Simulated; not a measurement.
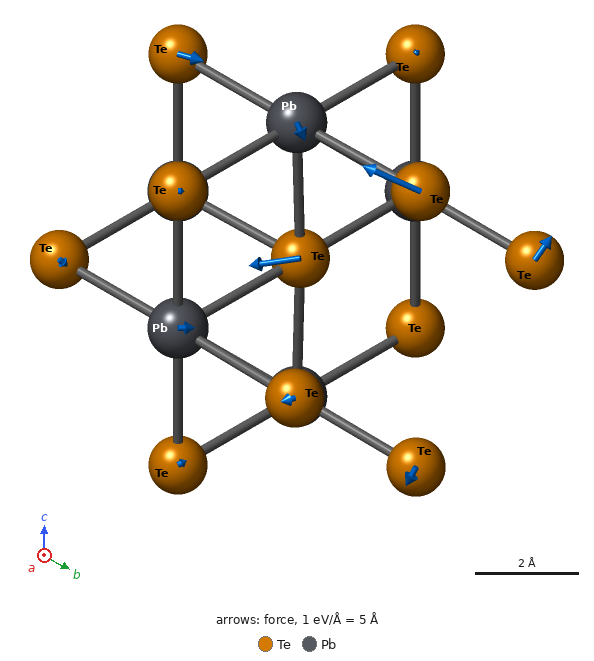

Starting geometry of a defect cell of composition Te16Pb15 with the computed forces as blue arrows. Style: ball-and-stick. Shown: the atoms within 5.0 Å of the atom that moves most (axes of the cell of the calculation), along the a axis.

Method: DFT PBE, scalar-relativistic, plane waves, PAW.

The input:
```yaml
crystal:
  lattice:
    - [-6.5695570029, 6.5695570029, -6.5695570029]
    - [-6.5695570029, -6.5695570029, 6.5695570029]
    - [6.5695570029, 6.5695570029, 6.5695570029]
  atoms:
    - { symbol: Te, position: [0.2544107607, 0.2534010713, 0.5047373858], spin: 0.333 }
    - { symbol: Te, position: [0.0, 0.5, 0.5] }
    - { symbol: Te, position: [-0.0027484942, 0.2514349011, 0.7492229646], spin: 0.333 }
    - { symbol: Te, position: [0.7554976822, 0.7577651049, 0.5060470566], spin: 0.333 }
    - { symbol: Te, position: [0.75, 0.5, 0.75] }
    - { symbol: Te, position: [0.75, 0.25, 0.0] }
    - { symbol: Te, position: [0.5, 0.0, 0.5] }
    - { symbol: Te, position: [0.5, 0.75, 0.75] }
    - { symbol: Te, position: [0.5, 0.5, 0.0] }
    - { symbol: Te, position: [0.5, 0.25, 0.25] }
    - { symbol: Te, position: [0.2551095428, 0.0113206152, 0.7548307214], spin: 0.333 }
    - { symbol: Te, position: [0.25, 0.75, 0.0] }
    - { symbol: Te, position: [0.25, 0.5, 0.25] }
    - { symbol: Te, position: [0.0, 0.0, 0.0] }
    - { symbol: Te, position: [0.0007510458, 0.7459184587, 0.245108038], spin: 0.333 }
    - { symbol: Te, position: [0.7459558979, 0.0016093401, 0.2469575043], spin: 0.333 }
    - { symbol: Pb, position: [0.75, 0.25, 0.5] }
    - { symbol: Pb, position: [0.75, 0.0, 0.75] }
    - { symbol: Pb, position: [0.5, 0.5, 0.5] }
    - { symbol: Pb, position: [0.5, 0.25, 0.75] }
    - { symbol: Pb, position: [0.5, 0.0, 0.0] }
    - { symbol: Pb, position: [0.25, 0.75, 0.5] }
    - { symbol: Pb, position: [0.25, 0.5, 0.75] }
    - { symbol: Pb, position: [0.25, 0.25, 0.0] }
    - { symbol: Pb, position: [0.25, 0.0, 0.25] }
    - { symbol: Pb, position: [0.0, 0.75, 0.75] }
    - { symbol: Pb, position: [0.0, 0.5, 0.0] }
    - { symbol: Pb, position: [0.0, 0.25, 0.25] }
    - { symbol: Pb, position: [0.75, 0.75, 0.0] }
    - { symbol: Pb, position: [0.75, 0.5, 0.25] }
    - { symbol: Pb, position: [0.5, 0.75, 0.25] }
  host:
    lattice:
      - [0.0, 3.2847785014, 3.2847785014]
      - [3.2847785014, 0.0, 3.2847785014]
      - [3.2847785014, 3.2847785014, 0.0]
    atoms:
      - { symbol: Te, position: [0.0, 0.0, 0.0] }
      - { symbol: Pb, position: [0.5, 0.5, 0.5] }
basis:
  ecutwfc: 420
  xc_grid: 2
kpoints:
  mp_grid: { grid: [2, 2, 2], shift: [0.5, 0.5, 0.5] }
hamiltonian:
  xc: pbe
scf:
  occupations: { method: gaussian, width: 0.02 }
  lower_state_search: "off"
output:
  forces: true
  stress: false
  eigenvalues: true
  populations: true
  charged_corrections: { defect_position: [0.0, 0.0, 0.5] }
  write_density: true
  write_potential: true
  elf: true
  volumetric_format: npy
magnetization:
  spin_polarized: true
relax:
  adjacent_minimum: "off"
  f_tol: 0.03
  max_steps: 40
```

Launched with:
```bash
dft run input.yaml --threads 8 --pin off --max-ram 16384MiB --backend cpu --events-out ev --progress --plain --runs-dir out
```

Q: Is this structure relaxed? If not, where do the atoms go?

A: It isn't relaxed: the largest force vector, on Te11, is 0.26 eV/Å. The atoms end up moving mostly along the starting forces (cosine between the two patterns 0.91). The largest move is that of Te4, 0.12 Å along [−2 −2 −1]. Largest moves by element: Te 0.12 Å, Pb 0.04 Å. The lattice vectors keep their values. Some distances before and after: Te4–Pb19 3.333 → 3.204 Å, Te11–Pb26 3.362 → 3.267 Å, Te4–Pb30 3.340 → 3.280 Å, Te4–Pb31 3.310 → 3.265 Å. Bond angles that change, for instance: Pb19–Te4–Pb30 88.2° → 91.4°, Pb19–Te4–Pb31 88.7° → 91.6°. After 2 geometry steps the energy has fallen by 57.3 meV per cell of the calculation. The largest force component goes from 0.17 to 0.023 eV/Å.

Timing: the PBE relaxation behind this (31 atoms in its input) took 1.7 min of wall time on 8 threads of AMD EPYC 9R45 (Zen 5), with a peak memory of 10 GiB. The machine was shared, and the program was a development build.
